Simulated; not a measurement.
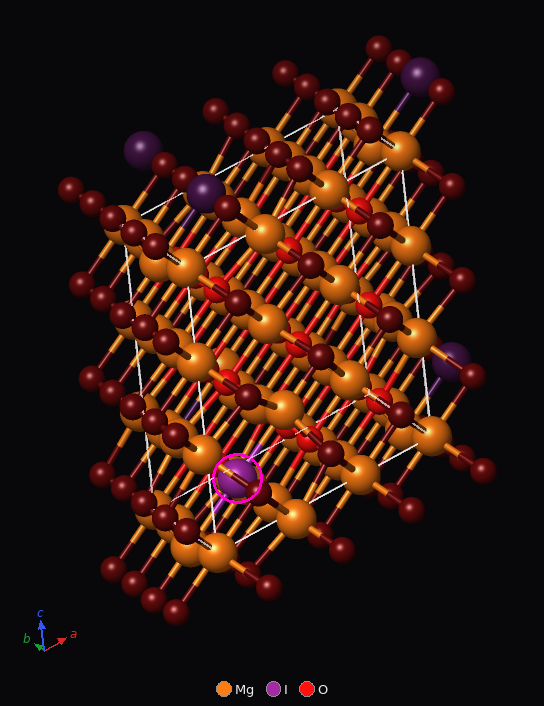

We look at a ball-and-stick model of the crystal slightly off an axis. Thin lines show the simulation cell, with boundary atoms drawn in all their periodic places. Atoms of adjacent cells appear where they bond to atoms in the box, in fainter colours.

Counted as bonded: I–Mg up to 3.64 Å, Mg–O up to 2.61 Å (cut-off distances).

The composition is Mg$_{27}$IO$_{26}$.

Q: Coordination numbers?

A: With the cut-offs used for the sticks, the coordination is Mg 6, I 6 and O 6.

Q: One atom is circled. What is it, and what surrounds it?

A: It is the only iodine atom in the cell, bonded to six Mg in an octahedral arrangement.

Provenance: a structure as deposited in the Crystallography Open Database, repeated into a supercell with a point defect put in. The atoms were relaxed in a fixed cell with the program, DFT, PBE, plane-wave PAW, scalar-relativistic.

At this level of theory the cell isn't at rest (compressed, at 16 GPa), so its distances can differ from those at equilibrium, the more so the softer the solid.

The run behind this (54 atoms in its input) took 4.4 min on one thread of Arm Neoverse V1. Command: `dft run input.yaml --threads 1 --pin off --max-ram 3072MiB --backend cpu --events-out ev --progress --plain --runs-dir out`. The host was shared, and the program was a development build.
